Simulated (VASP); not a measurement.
Geometry relaxation of Ta3N5 (part 2 of 3)

The same run, continued: Ta3N5 (Cmcm, 16 atoms in the cell); Kohn-Sham DFT of a periodic cell, PBEsol, VASP PAW PBE potentials, recommended, no spin polarisation (VASP 6.6.1); cutoff 600 eV, 8×8×4 k-mesh, Gaussian smearing of 0.03 eV. The structure derives from an entry of the Crystallography Open Database.

Geometry of the input (Å; fractional positions):
```
1.9414  -5.1119  -0.0000
1.9414  5.1119  0.0000
0.0000  0.0000  10.2418
Ta 0.8011  0.1989  0.2500
Ta 0.1989  0.8011  0.7500
Ta 0.8662  0.1338  0.5593
Ta 0.1338  0.8662  0.0593
Ta 0.1338  0.8662  0.4407
Ta 0.8662  0.1338  0.9407
N  0.2359  0.7641  0.2500
N  0.7641  0.2359  0.7500
N  0.9529  0.0471  0.1200
N  0.0471  0.9529  0.6200
N  0.0471  0.9529  0.8800
N  0.9529  0.0471  0.3800
N  0.6912  0.3088  0.0732
N  0.3088  0.6912  0.5732
N  0.3088  0.6912  0.9268
N  0.6912  0.3088  0.4268
```

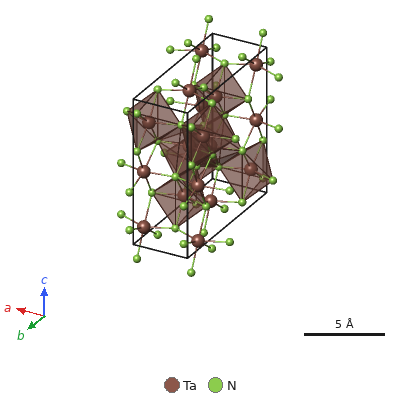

Figure 1. The input geometry (polyhedral view of the cell 2 times as large as that of the calculation, set on its symmetry axes, seen at an oblique angle; polyhedra are completed across the faces of the cell). An atom can appear more than once, as a periodic image.

### Parts of OUTCAR, continued
```
   k-points           NKPTS =     63   k-points in BZ     NKDIM =     63   number of bands    NBANDS=     69
   number of dos      NEDOS =    301   number of ions     NIONS =     16
   total plane-waves  NPLWV = 193536
   dimension x,y,z NGX =    48 NGY =   48 NGZ =   84
   dimension x,y,z NGXF=    96 NGYF=   96 NGZF=  168
   ions per type =               6  10
   NGX,Y,Z   is equivalent  to a cutoff of  14.59, 14.59, 13.63 a.u.
   NGXF,Y,Z  is equivalent  to a cutoff of  29.19, 29.19, 27.27 a.u.
 SYSTEM =  unknown system
   PREC   = accura    normal or accurate (medium, high low for compatibility)
   ISTART =      0    job   : 0-new  1-cont  2-samecut
   ICHARG =      2    charge: 1-file 2-atom 10-const
   ISPIN  =      1    spin polarized calculation?
   LNONCOLLINEAR =      F non collinear calculations
   LSORBIT =      F    spin-orbit coupling
   LASPH  =      T    aspherical Exc in radial PAW
   ENCUT  =  600.0 eV  44.10 Ry    6.64 a.u.  10.92 10.92 20.46*2*pi/ulx,y,z
   NELM   =     80;   NELMIN=  2; NELMDL= -5     # of ELM steps
   EDIFF  = 0.1E-06   stopping-criterion for ELM
   LREAL  =      F    real-space projection
   EDIFFG = -.5E-02   stopping-criterion for IOM
   NSW    =     90    number of steps for IOM
   IBRION =      2    ionic relax: 0-MD 1-quasi-New 2-CG
   NFREE  =      1    steps in history (QN), initial steepest desc. (CG)
   ISIF   =      3    stress and relaxation
   ISYM   =      2    0-nonsym 1-usesym 2-fastsym
   POTIM  = 0.5000    time-step for ionic-motion
   TEBEG  =    0.0;   TEEND  =   0.0 temperature during run
   PSTRESS=    0.0 pullay stress
   NELECT =     116.0000    total number of electrons
   NUPDOWN=      -1.0000    fix difference up-down
   EMIN   =  10.00;   EMAX   =-10.00  energy-range for DOS
   EFERMI =   0.00;   METHOD = LEGACY
   ISMEAR =     0;   SIGMA  =   0.03  broadening in eV -4-tet -1-fermi 0-gaus
   EFERMI_NEDOS =   21; number of points for ismear=-14 and -15
   IALGO  =     38    algorithm
   IMIX   =      4    mixing-type and parameters
     AMIX     =   0.40;   BMIX     =  1.00
     AMIX_MAG =   1.60;   BMIX_MAG =  1.00
  volume/ion in A,a.u.               =      12.71        85.74
  Fermi-wavevector in a.u.,A,eV,Ry     =   1.357879  2.566019 25.086889  1.843834
  Thomas-Fermi vector in A             =   2.484760
   LORBIT       =      0    0 simple, 1 ext, 2 COOP (PROOUT), +10 PAW based schemes
   GGA     = PS    functional components
   LHFCALC =     F    Hartree Fock is set to
   AEXX    =    0.0000 exact exchange contribution
   IVDW    =     0    specifies the selected vdW correction
   LEPSILON=     F    determine dielectric tensor
   LRPA    =     F    only Hartree local field effects (RPA)
 conjugate gradient relaxation of ions
 non-spin polarized calculation
 Gauss-broadening in eV      SIGMA  =   0.03
  energy-cutoff  :      600.00
  volume of cell :      203.28
 maximum number of plane-waves:      6830
 NGX is ok and might be reduce to    48
   NGX = 21   NGY = 21   NGZ = 41

--------------------------------------- Ionic step        1  -------------------------------------------

 number of electron     116.0000006 magnetization

 Free energy of the ion-electron system (eV)
  ---------------------------------------------------
  ext. energy  EPLUGINS =         0.00000000
  ---------------------------------------------------
  free energy    TOTEN  =      -179.44587643 eV

  energy without entropy =     -179.44587643  energy(sigma->0) =     -179.44587643

------------------------ aborting loop because EDIFF is reached ----------------------------------------

  FORCE on cell =-STRESS in cart. coord.  units (eV):
  Direction    XX          YY          ZZ          XY          YZ          ZX
  --------------------------------------------------------------------------------------
  -------------------------------------------------------------------------------------
  Total        0.0071785     -0.0477383      0.0038083      0.0000000      0.0000000      0.0000000
  in kB        0.0565777     -0.3762511      0.0300150      0.0000000      0.0000000      0.0000000
  external PRESSURE =      -0.0965528 kB  Pullay stress =       0.0000000 kB

 VOLUME and BASIS-vectors are now :
 -----------------------------------------------------------------------------
  energy-cutoff  :      600.00
  volume of cell :      203.28
      direct lattice vectors                 reciprocal lattice vectors
     1.941355417 -5.111947297  0.000000000     0.257552015 -0.097810085  0.000000000
     1.941355417  5.111947297  0.000000000     0.257552015  0.097810085  0.000000000
     0.000000000  0.000000000 10.241845499     0.000000000  0.000000000  0.097638653

 POSITION                                       TOTAL-FORCE (eV/Angst)
 -----------------------------------------------------------------------------------
      1.94136     -3.07848      2.56046         0.000000      0.000479      0.000000
      1.94136      3.07848      7.68138         0.000000     -0.000479      0.000000
      1.94136     -3.74450      5.72777         0.000000      0.000548      0.004908
      1.94136      3.74450      0.60684         0.000000     -0.000548      0.004908
      1.94136      3.74450      4.51408         0.000000     -0.000548     -0.004908
      1.94136     -3.74450      9.63500         0.000000      0.000548     -0.004908
      1.94136      2.70063      2.56046         0.000000      0.006721      0.000000
      1.94136     -2.70063      7.68138         0.000000     -0.006721      0.000000
      1.94136     -4.63075      1.22941         0.000000     -0.003419      0.006523
      1.94136      4.63075      6.35033         0.000000      0.003419      0.006523
      1.94136      4.63075      9.01244         0.000000      0.003419     -0.006523
      1.94136     -4.63075      3.89151         0.000000     -0.003419     -0.006523
      1.94136     -1.95480      0.74925         0.000000      0.003426      0.008166
      1.94136      1.95480      5.87017         0.000000     -0.003426      0.008166
      1.94136      1.95480      9.49259         0.000000     -0.003426     -0.008166
      1.94136     -1.95480      4.37167         0.000000      0.003426     -0.008166
 -----------------------------------------------------------------------------------
    total drift:                                0.000000     -0.000000      0.000000

  FREE ENERGIE OF THE ION-ELECTRON SYSTEM (eV)
  ---------------------------------------------------
  free  energy   TOTEN  =      -179.4458764289 eV

  energy  without entropy=     -179.4458764289  energy(sigma->0) =     -179.44587643

--------------------------------------- Ionic step        2  -------------------------------------------

 number of electron     116.0000006 magnetization

 Free energy of the ion-electron system (eV)
  ---------------------------------------------------
  ext. energy  EPLUGINS =         0.00000000
  ---------------------------------------------------
  free energy    TOTEN  =      -179.44590143 eV

  energy without entropy =     -179.44590143  energy(sigma->0) =     -179.44590143

 E-fermi :   3.9886     XC(G=0): -11.4521     alpha+bet :-11.3454

 val. band max:        3.8538488414   @ k =   0.1250   0.1250   0.0000
 cond. band min:       4.9784535879   @ k =   0.5000   0.5000   0.0000
 fundamental gap:      1.1246047465
 Fermi energy:         3.9886026547

 k-point     1 :       0.0000    0.0000    0.0000
  band No.  band energies     occupation
      1     -31.0162      2.00000
      2     -31.0002      2.00000
      3     -30.9691      2.00000
      4     -30.8505      2.00000
      5     -30.8392      2.00000
      6     -30.8371      2.00000
      7     -30.8322      2.00000
      8     -30.7932      2.00000
      9     -30.6652      2.00000
     10     -30.6618      2.00000
     11     -30.6367      2.00000
     12     -30.6253      2.00000
     13     -30.6231      2.00000
     14     -30.6189      2.00000
     15     -30.6076      2.00000
     16     -30.5660      2.00000
     17     -30.5109      2.00000
     18     -30.4926      2.00000
     19     -11.7097      2.00000
     20     -10.8144      2.00000
     21     -10.6002      2.00000
     22      -9.9459      2.00000
     23      -9.8287      2.00000
     24      -9.7307      2.00000
     25      -9.2758      2.00000
     26      -9.1510      2.00000
     27      -8.9401      2.00000
     28      -8.8969      2.00000
     29      -2.0283      2.00000
     30      -1.6352      2.00000
     31      -1.2777      2.00000
     32      -1.1404      2.00000
     33      -1.0511      2.00000
     34      -0.8828      2.00000
     35      -0.8493      2.00000
     36      -0.7270      2.00000
     37      -0.5569      2.00000
     38      -0.5074      2.00000
     39      -0.4441      2.00000
     40      -0.3945      2.00000
     41      -0.0928      2.00000
     42      -0.0515      2.00000
     43       0.3075      2.00000
     44       0.5446      2.00000
     45       0.8494      2.00000
     46       0.9105      2.00000
     47       1.2357      2.00000
     48       1.4798      2.00000
     49       2.0748      2.00000
     50       2.0977      2.00000
     51       2.4155      2.00000
     52       2.7221      2.00000
     53       2.8130      2.00000
     54       2.9017      2.00000
     55       2.9832      2.00000
     56       3.2921      2.00000
     57       3.5320      2.00000
     58       3.8052      2.00000
     59       5.2205      0.00000
     60       5.4951      0.00000
     61       5.8813      0.00000
     62       6.2145      0.00000
     63       6.5991      0.00000
     64       6.7795      0.00000
     65       6.9006      0.00000
     66       7.3324      0.00000
     67       7.5487      0.00000
     68       7.6169      0.00000
     69       7.8124      0.00000

 k-point     2 :       0.1250    0.0000    0.0000
  band No.  band energies     occupation
      1     -31.0157      2.00000
      2     -31.0027      2.00000
      3     -30.9612      2.00000
      4     -30.8661      2.00000
      5     -30.8485      2.00000
      6     -30.8464      2.00000
      7     -30.8343      2.00000
      8     -30.7935      2.00000
      9     -30.6770      2.00000
     10     -30.6696      2.00000
     11     -30.6434      2.00000
     12     -30.6304      2.00000
     13     -30.6269      2.00000
     14     -30.6143      2.00000
     15     -30.5980      2.00000
     16     -30.5650      2.00000
     17     -30.5103      2.00000
     18     -30.4962      2.00000
     19     -11.5705      2.00000
     20     -10.6753      2.00000
     21     -10.4690      2.00000
     22      -9.8460      2.00000
     23      -9.7425      2.00000
     24      -9.6745      2.00000
     25      -9.2368      2.00000
     26      -9.1498      2.00000
     27      -8.9233      2.00000
     28      -8.8738      2.00000
     29      -2.1313      2.00000
     30      -1.7192      2.00000
     31      -1.4414      2.00000
     32      -1.2473      2.00000
     33      -1.0937      2.00000
     34      -1.0754      2.00000
     35      -0.9402      2.00000
     36      -0.6965      2.00000
     37      -0.6409      2.00000
     38      -0.4995      2.00000
     39      -0.4867      2.00000
     40      -0.3931      2.00000
     41      -0.1641      2.00000
     42      -0.1158      2.00000
     43       0.0581      2.00000
     44       0.3311      2.00000
     45       0.9187      2.00000
     46       1.2176      2.00000
     47       1.2390      2.00000
     48       1.7483      2.00000
     49       2.1478      2.00000
     50       2.2338      2.00000
     51       2.4756      2.00000
     52       2.5201      2.00000
     53       2.6696      2.00000
     54       2.8919      2.00000
     55       3.0322      2.00000
     56       3.1308      2.00000
     57       3.2910      2.00000
     58       3.6880      2.00000
     59       5.7201      0.00000
     60       5.7963      0.00000
     61       5.8221      0.00000
     62       6.3945      0.00000
     63       6.6574      0.00000
     64       6.8026      0.00000
     65       7.1162      0.00000
     66       7.2821      0.00000
     67       7.5499      0.00000
     68       7.5857      0.00000
     69       7.6981      0.00000

 k-point     3 :       0.2500    0.0000    0.0000
  band No.  band energies     occupation
      1     -31.0177      2.00000
      2     -31.0011      2.00000
      3     -30.9510      2.00000
      4     -30.9001      2.00000
      5     -30.8741      2.00000
      6     -30.8640      2.00000
      7     -30.8427      2.00000
      8     -30.7925      2.00000
      9     -30.7059      2.00000
     10     -30.6819      2.00000
     11     -30.6681      2.00000
     12     -30.6361      2.00000
     13     -30.6128      2.00000
     14     -30.6110      2.00000
     15     -30.5873      2.00000
     16     -30.5636      2.00000
     17     -30.5111      2.00000
     18     -30.5081      2.00000
     19     -11.1972      2.00000
     20     -10.3078      2.00000
     21     -10.1228      2.00000
     22      -9.6507      2.00000
     23      -9.6103      2.00000
     24      -9.4958      2.00000
     25      -9.1513      2.00000
     26      -9.1342      2.00000
     27      -8.8554      2.00000
     28      -8.8142      2.00000
     29      -2.2040      2.00000
     30      -2.0234      2.00000
     31      -2.0140      2.00000
     32      -1.3790      2.00000
     33      -1.1480      2.00000
     34      -1.1150      2.00000
     35      -1.0504      2.00000
     36      -0.7770      2.00000
     37      -0.7716      2.00000
     38      -0.7293      2.00000
     39      -0.6873      2.00000
     40      -0.3743      2.00000
     41      -0.2186      2.00000
     42      -0.1637      2.00000
     43       0.1533      2.00000
     44       0.2729      2.00000
     45       0.9235      2.00000
     46       1.1974      2.00000
     47       1.3006      2.00000
     48       1.7075      2.00000
     49       2.0158      2.00000
     50       2.0299      2.00000
     51       2.1253      2.00000
     52       2.1489      2.00000
     53       2.4032      2.00000
     54       2.8759      2.00000
     55       2.8967      2.00000
     56       3.0566      2.00000
     57       3.1860      2.00000
     58       3.7090      2.00000
     59       5.7163      0.00000
     60       6.3306      0.00000
     61       6.4541      0.00000
     62       6.6637      0.00000
     63       6.6965      0.00000
     64       6.7307      0.00000
     65       7.0095      0.00000
     66       7.2086      0.00000
     67       7.2824      0.00000
     68       7.3705      0.00000
     69       7.6384      0.00000
```

Timing: the PBEsol cell relaxation behind this (16 atoms in its input) took 6.9 min on 8 MPI ranks of Intel Xeon Platinum 8488C (Sapphire Rapids). Command: `mpirun -np 8 vasp_std > vasp.out`. The host was shared with other jobs, which can slow a run.
